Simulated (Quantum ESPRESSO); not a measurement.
# Geometry relaxation of Bi (part 2 of 3)

Bi (R-3m, 2 atoms in the cell); Kohn-Sham DFT of a periodic cell, PBEsol, PseudoDojo 0.4.1 SR PBEsol standard, no spin polarisation (Quantum ESPRESSO 7.5); cutoff 897.98 eV, 5×5×5 k-mesh, fermi-dirac of 0.05 eV. The structure derives from an entry of the Crystallography Open Database.

Geometry of the input (Å; fractional positions):
```
2.2675  1.3091  3.9380
-2.2675  1.3091  3.9380
0.0000  -2.6183  3.9380
Bi 0.7660  0.7660  0.7660
Bi 0.2340  0.2340  0.2340
```

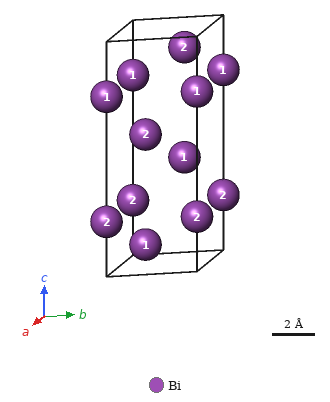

Figure 1. The structure as given in the input (spheres-only view of the cell 3 times as large as that of the calculation, set on its symmetry axes, seen slightly off an axis; atoms are numbered from 1 in the order of the input). An atom can appear more than once, as a periodic image.

The program's output, continued
```
   -13.0668 -13.0627 -12.9656 -12.9509 -12.9379 -12.8497 -12.8322 -12.8237
   -12.7768 -12.7650  -1.8970  -0.1381   6.3652   8.2263   8.4705  11.3110
    11.6446  13.8217  15.8866  16.8756  17.6615  19.7854

     the Fermi energy is     9.7339 ev

!    total energy              =    -327.71605466 Ry
     estimated scf accuracy    <          3.9E-11 Ry
     smearing contrib. (-TS)   =      -0.00014789 Ry
     internal energy E=F+TS    =    -327.71590677 Ry

     The total energy is F=E-TS. E is the sum of the following terms:
     one-electron contribution =    -107.11822650 Ry
     hartree contribution      =      70.58341329 Ry
     xc contribution           =     -85.86033180 Ry
     ewald contribution        =    -205.32076175 Ry

     convergence has been achieved in   8 iterations

     Forces acting on atoms (cartesian axes, Ry/au):

     atom    1 type  1   force =    -0.00000000    0.00000000   -0.00098441
     atom    2 type  1   force =     0.00000000   -0.00000000    0.00098441

     Total force =     0.001392     Total SCF correction =     0.000011

     Computing stress (Cartesian axis) and pressure

          total   stress  (Ry/bohr**3)                   (kbar)     P=       -4.75
  -0.00001804   0.00000000   0.00000000           -2.65        0.00        0.00
  -0.00000000  -0.00001804   0.00000000           -0.00       -2.65        0.00
  -0.00000000   0.00000000  -0.00006088           -0.00        0.00       -8.96

     BFGS Geometry Optimization
     Energy error            =      1.9E-06 Ry
     Gradient error          =      9.8E-04 Ry/Bohr

     number of scf cycles    =   1
     number of bfgs steps    =   0

     energy             new  =    -327.7160546573 Ry

     new trust radius        =       0.0009844130 bohr
     new conv_thr            =       0.0000000004 Ry

ATOMIC_POSITIONS (alat)
Bi              -0.0000000000        0.0000000000        1.9135210924
Bi              -0.0000000000        0.0000000000        0.5846920265

     NEW-OLD atomic charge density approx. for the potential

     Self-consistent Calculation

     iteration #  1     ecut=    66.00 Ry     beta= 0.50
     Davidson diagonalization with overlap
     ethr =  1.00E-06,  avg # of iterations =  3.0

     Threshold (ethr) on eigenvalues was too large:
     Diagonalizing with lowered threshold

     Davidson diagonalization with overlap
     ethr =  2.10E-10,  avg # of iterations =  4.1

     total energy              =    -327.71605645 Ry
     estimated scf accuracy    <       0.00000001 Ry

     iteration #  2     ecut=    66.00 Ry     beta= 0.50
     Davidson diagonalization with overlap
     ethr =  4.43E-11,  avg # of iterations =  2.0

     total energy              =    -327.71605645 Ry
     estimated scf accuracy    <          1.6E-09 Ry

     iteration #  3     ecut=    66.00 Ry     beta= 0.50
     Davidson diagonalization with overlap
     ethr =  5.42E-12,  avg # of iterations =  1.1

     End of self-consistent calculation

          k = 0.0000 0.0000 0.0000 (  4261 PWs)   bands (ev):

   -13.1517 -13.1517 -12.9964 -12.9964 -12.9827 -12.8115 -12.7969 -12.7969
   -12.6735 -12.6735  -3.3863   2.2729   8.2705   8.5422   8.5422  12.2754
    12.7456  12.7456  15.3772  15.5115  15.5115  15.7786

          k = 0.0000-0.2408 0.0801 (  4293 PWs)   bands (ev):

   -13.1237 -13.1149 -12.9848 -12.9745 -12.9625 -12.8311 -12.8157 -12.8079
   -12.7134 -12.7028  -3.0118   1.4621   8.3547   8.5214   8.6232  11.2964
    11.7815  11.9530  14.7950  15.5223  16.0689  18.2167

          k = 0.0000-0.4816 0.1601 (  4294 PWs)   bands (ev):

   -13.0655 -13.0210 -12.9652 -12.9225 -12.9168 -12.8851 -12.8642 -12.8300
   -12.7998 -12.7619  -1.9565  -0.2036   8.3941   8.5581   9.1305   9.8777
    10.5302  10.9157  16.3188  17.4801  18.1103  19.4180

          k =-0.2086-0.1204 0.1601 (  4284 PWs)   bands (ev):

   -13.1470 -13.0815 -12.9977 -12.9644 -12.9536 -12.8381 -12.8233 -12.7978
   -12.7523 -12.6753  -2.9200   1.4267   7.4976   7.8164   9.0660  10.8683
    12.5916  13.3618  14.3475  16.5762  16.8742  16.9831

          k =-0.2086-0.3612 0.2402 (  4296 PWs)   bands (ev):

   -13.1146 -13.0175 -12.9778 -12.9464 -12.9111 -12.8805 -12.8421 -12.8193
   -12.8124 -12.7089  -2.1460   0.3604   6.9044   7.3979   7.9441  12.1218
    12.4484  12.8828  14.2513  18.0035  18.7933  19.0571

          k =-0.2086 0.6020-0.0801 (  4289 PWs)   bands (ev):

   -13.0831 -12.9725 -12.9532 -12.9356 -12.9116 -12.8943 -12.8661 -12.8412
   -12.8284 -12.7447  -1.2684  -0.7153   6.3794   7.8671   8.2168  11.1500
    11.3949  13.6063  16.3364  16.7574  17.6552  20.0865

          k =-0.2086 0.3612 0.0000 (  4301 PWs)   bands (ev):

   -13.1146 -13.0306 -12.9704 -12.9595 -12.9092 -12.8868 -12.8334 -12.8213
   -12.7938 -12.7117  -2.3945   0.5648   6.9187   8.9487   8.9914  10.2889
    10.5529  13.6418  14.7386  16.2334  17.8858  18.8372

          k =-0.4171-0.2408 0.3202 (  4280 PWs)   bands (ev):

   -13.1391 -13.0048 -12.9980 -12.9128 -12.9083 -12.8725 -12.8695 -12.8506
   -12.7943 -12.6786  -1.8273   0.4477   5.5179   6.8779   6.9554  12.1635
    14.4904  14.9254  15.2498  18.2777  19.0811  20.1980

          k =-0.4171 0.7225 0.0000 (  4291 PWs)   bands (ev):

   -13.1158 -13.0026 -12.9778 -12.9170 -12.9113 -12.8771 -12.8612 -12.8483
   -12.8114 -12.7062  -1.2892  -0.2179   5.1979   7.0461   7.0651  12.9424
    13.3362  14.2161  16.0163  17.8392  18.9402  20.6478

          k = 0.0000-0.0000 0.2402 (  4285 PWs)   bands (ev):

   -13.1249 -13.1249 -12.9849 -12.9849 -12.9712 -12.8219 -12.8063 -12.8063
   -12.7031 -12.7031  -3.0870   1.4871   8.5167   8.6677   8.6677  11.5277
    11.8729  11.8729  14.7646  16.0778  16.0778  17.7573

          k = 0.0000-0.2408 0.3202 (  4278 PWs)   bands (ev):

   -13.1056 -13.0709 -12.9666 -12.9657 -12.9522 -12.8393 -12.8240 -12.8220
   -12.7602 -12.7250  -2.5433   0.6839   6.8255   9.0344   9.5903  10.1311
    10.8088  13.6764  15.2078  16.2359  17.5753  18.2373

          k = 0.0000 0.7225 0.0000 (  4305 PWs)   bands (ev):

   -13.0627 -13.0310 -12.9678 -12.9235 -12.9109 -12.8836 -12.8596 -12.8276
   -12.7994 -12.7650  -1.4874  -0.5092   6.3247   8.0522   8.2652  11.1529
    11.6451  13.3068  15.8977  16.9327  17.9960  20.3779

          k = 0.0000 0.4816 0.0801 (  4293 PWs)   bands (ev):

   -13.1160 -12.9999 -12.9881 -12.9245 -12.9147 -12.8774 -12.8677 -12.8333
   -12.8026 -12.7064  -2.0923   0.2952   7.0975   7.5493   7.6182  12.0581
    12.2254  12.7918  14.0962  18.2116  18.8302  19.3309

          k =-0.2086-0.1204 0.4003 (  4261 PWs)   bands (ev):

   -13.1184 -13.0420 -12.9876 -12.9476 -12.9376 -12.8496 -12.8363 -12.8067
   -12.7987 -12.7065  -2.3191   0.4934   6.8168   7.6840   8.1300  11.9922
    12.8673  12.9735  14.3211  18.0966  18.9231  18.9323

          k =-0.2086 0.8429 0.0801 (  4284 PWs)   bands (ev):

   -13.0980 -13.0309 -12.9704 -12.9503 -12.9053 -12.8740 -12.8396 -12.8233
   -12.8088 -12.7291  -1.5785  -0.1144   5.8304   6.2132   9.0688  10.9168
    14.1080  14.4353  15.3940  16.5691  19.0122  19.7788

          k =-0.2086 0.6020 0.1601 (  4285 PWs)   bands (ev):

   -13.1036 -12.9948 -12.9686 -12.9241 -12.9127 -12.8822 -12.8629 -12.8435
   -12.8146 -12.7225  -1.3142  -0.3720   5.8236   6.2342   8.7891  10.8750
    13.9912  14.2695  15.4045  16.8573  19.0043  19.6360

          k = 0.6257 0.3612-0.2402 (  4269 PWs)   bands (ev):

   -13.1127 -13.0200 -12.9930 -12.9137 -12.9063 -12.8769 -12.8640 -12.8306
   -12.8026 -12.7088  -1.4421  -0.0812   5.1803   7.1467   7.1709  12.5430
    13.6353  14.3416  16.0065  18.0384  18.8925  20.3636

          k = 0.0000-0.0000 0.4803 (  4262 PWs)   bands (ev):

   -13.0710 -13.0710 -12.9641 -12.9641 -12.9474 -12.8439 -12.8231 -12.8231
   -12.7625 -12.7625  -2.3519   0.1068   8.7564   9.0325   9.0325  10.6116
    10.6570  10.6570  16.1207  17.8110  17.8110  19.5642

          k = 0.0000 0.9633 0.1601 (  4262 PWs)   bands (ev):

   -13.0664 -13.0624 -12.9655 -12.9508 -12.9378 -12.8498 -12.8323 -12.8239
   -12.7771 -12.7653  -1.8947  -0.1406   6.3663   8.2274   8.4695  11.3117
    11.6436  13.8217  15.8869  16.8744  17.6614  19.7848

     the Fermi energy is     9.7338 ev

!    total energy              =    -327.71605645 Ry
     estimated scf accuracy    <          2.9E-10 Ry
     smearing contrib. (-TS)   =      -0.00014843 Ry
     internal energy E=F+TS    =    -327.71590802 Ry

     The total energy is F=E-TS. E is the sum of the following terms:
     one-electron contribution =    -107.10614536 Ry
     hartree contribution      =      70.57735926 Ry
     xc contribution           =     -85.86017004 Ry
     ewald contribution        =    -205.32695189 Ry

     convergence has been achieved in   3 iterations

     Forces acting on atoms (cartesian axes, Ry/au):

     atom    1 type  1   force =     0.00000000    0.00000000   -0.00084732
     atom    2 type  1   force =    -0.00000000   -0.00000000    0.00084732

     Total force =     0.001198     Total SCF correction =     0.000011

     Computing stress (Cartesian axis) and pressure

          total   stress  (Ry/bohr**3)                   (kbar)     P=       -4.85
  -0.00001860   0.00000000   0.00000000           -2.74        0.00        0.00
   0.00000000  -0.00001860   0.00000000            0.00       -2.74        0.00
   0.00000000   0.00000000  -0.00006167            0.00        0.00       -9.07

     Energy error            =      1.8E-06 Ry
     Gradient error          =      8.5E-04 Ry/Bohr

     number of scf cycles    =   2
     number of bfgs steps    =   1

     energy             old  =    -327.7160546573 Ry
     energy             new  =    -327.7160564522 Ry

     CASE: energy            _new < energy            _old

     WARNING: bfgs curvature condition failed, Theta= 0.929
     new trust radius        =       0.0010828543 bohr
     new conv_thr            =            4.0E-12 Ry

ATOMIC_POSITIONS (alat)
Bi               0.0000000000        0.0000000000        1.9133999200
Bi              -0.0000000000        0.0000000000        0.5848131989

     NEW-OLD atomic charge density approx. for the potential

     Self-consistent Calculation

     iteration #  1     ecut=    66.00 Ry     beta= 0.50
     Davidson diagonalization with overlap
     ethr =  1.00E-06,  avg # of iterations =  3.0

     Threshold (ethr) on eigenvalues was too large:
     Diagonalizing with lowered threshold

     Davidson diagonalization with overlap
     ethr =  2.29E-10,  avg # of iterations =  4.1

     total energy              =    -327.71605803 Ry
     estimated scf accuracy    <       0.00000002 Ry

     iteration #  2     ecut=    66.00 Ry     beta= 0.50
     Davidson diagonalization with overlap
     ethr =  5.48E-11,  avg # of iterations =  2.0

     total energy              =    -327.71605803 Ry
     estimated scf accuracy    <          2.0E-09 Ry

     iteration #  3     ecut=    66.00 Ry     beta= 0.50
     Davidson diagonalization with overlap
     ethr =  6.51E-12,  avg # of iterations =  1.1

     total energy              =    -327.71605803 Ry
     estimated scf accuracy    <          3.5E-10 Ry

     iteration #  4     ecut=    66.00 Ry     beta= 0.50
     Davidson diagonalization with overlap
     ethr =  1.16E-12,  avg # of iterations =  1.5

     total energy              =    -327.71605803 Ry
     estimated scf accuracy    <          1.5E-11 Ry

     iteration #  5     ecut=    66.00 Ry     beta= 0.50
     Davidson diagonalization with overlap
     ethr =  1.00E-13,  avg # of iterations =  2.0

     End of self-consistent calculation

          k = 0.0000 0.0000 0.0000 (  4261 PWs)   bands (ev):

   -13.1515 -13.1515 -12.9963 -12.9963 -12.9828 -12.8116 -12.7970 -12.7970
   -12.6737 -12.6737  -3.3855   2.2721   8.2688   8.5429   8.5429  12.2790
    12.7459  12.7459  15.3738  15.5106  15.5106  15.7791

          k = 0.0000-0.2408 0.0801 (  4293 PWs)   bands (ev):

   -13.1235 -13.1147 -12.9847 -12.9744 -12.9626 -12.8311 -12.8158 -12.8081
   -12.7136 -12.7030  -3.0110   1.4616   8.3546   8.5228   8.6230  11.2966
    11.7814  11.9515  14.7953  15.5219  16.0693  18.2170

          k = 0.0000-0.4816 0.1601 (  4294 PWs)   bands (ev):

   -13.0651 -13.0207 -12.9650 -12.9224 -12.9168 -12.8852 -12.8643 -12.8302
   -12.8000 -12.7623  -1.9557  -0.2038   8.3956   8.5608   9.1301   9.8774
    10.5276  10.9123  16.3189  17.4811  18.1111  19.4168

          k =-0.2086-0.1204 0.1601 (  4284 PWs)   bands (ev):

   -13.1468 -13.0812 -12.9976 -12.9643 -12.9536 -12.8381 -12.8234 -12.7979
   -12.7526 -12.6755  -2.9191   1.4260   7.4977   7.8171   9.0657  10.8672
    12.5945  13.3614  14.3453  16.5760  16.8742  16.9835

          k =-0.2086-0.3612 0.2402 (  4296 PWs)   bands (ev):

   -13.1144 -13.0171 -12.9777 -12.9463 -12.9112 -12.8805 -12.8422 -12.8195
   -12.8127 -12.7091  -2.1452   0.3601   6.9056   7.3982   7.9424  12.1226
    12.4476  12.8820  14.2505  18.0034  18.7945  19.0561

          k =-0.2086 0.6020-0.0801 (  4289 PWs)   bands (ev):

   -13.0828 -12.9724 -12.9531 -12.9354 -12.9117 -12.8943 -12.8661 -12.8414
   -12.8287 -12.7450  -1.2675  -0.7154   6.3801   7.8675   8.2162  11.1485
    11.3940  13.6058  16.3372  16.7570  17.6555  20.0854

          k =-0.2086 0.3612 0.0000 (  4301 PWs)   bands (ev):

   -13.1144 -13.0303 -12.9703 -12.9595 -12.9093 -12.8867 -12.8335 -12.8214
   -12.7940 -12.7120  -2.3938   0.5647   6.9192   8.9494   8.9933  10.2864
    10.5502  13.6433  14.7389  16.2315  17.8856  18.8385

          k =-0.4171-0.2408 0.3202 (  4280 PWs)   bands (ev):

   -13.1389 -13.0047 -12.9978 -12.9128 -12.9083 -12.8725 -12.8696 -12.8508
   -12.7944 -12.6787  -1.8265   0.4478   5.5176   6.8765   6.9561  12.1658
    14.4894  14.9235  15.2485  18.2783  19.0818  20.1986

          k =-0.4171 0.7225 0.0000 (  4291 PWs)   bands (ev):

   -13.1156 -13.0025 -12.9778 -12.9169 -12.9113 -12.8770 -12.8613 -12.8484
   -12.8116 -12.7064  -1.2886  -0.2174   5.1977   7.0451   7.0655  12.9441
    13.3353  14.2139  16.0162  17.8397  18.9394  20.6479

          k = 0.0000-0.0000 0.2402 (  4285 PWs)   bands (ev):

   -13.1247 -13.1247 -12.9848 -12.9848 -12.9712 -12.8220 -12.8064 -12.8064
   -12.7034 -12.7034  -3.0860   1.4858   8.5165   8.6686   8.6686  11.5284
    11.8726  11.8726  14.7645  16.0772  16.0772  17.7581

          k = 0.0000-0.2408 0.3202 (  4278 PWs)   bands (ev):

   -13.1054 -13.0706 -12.9665 -12.9655 -12.9522 -12.8394 -12.8242 -12.8221
   -12.7606 -12.7252  -2.5421   0.6827   6.8260   9.0371   9.5906  10.1304
    10.8061  13.6773  15.2067  16.2360  17.5761  18.2366

          k = 0.0000 0.7225 0.0000 (  4305 PWs)   bands (ev):

   -13.0623 -13.0308 -12.9676 -12.9234 -12.9109 -12.8836 -12.8596 -12.8277
   -12.7997 -12.7653  -1.4859  -0.5101   6.3246   8.0538   8.2648  11.1532
    11.6429  13.3054  15.8971  16.9337  17.9965  20.3785

          k = 0.0000 0.4816 0.0801 (  4293 PWs)   bands (ev):
```

Timing: the PBEsol relaxation behind this (2 atoms in its input) needed 43 s on 2 MPI ranks of Arm Neoverse V1. The command was `OMP_NUM_THREADS=1 mpirun -n 2 pw.x -nk 2 -in pw.in > pw.out`. The host was shared with other jobs.
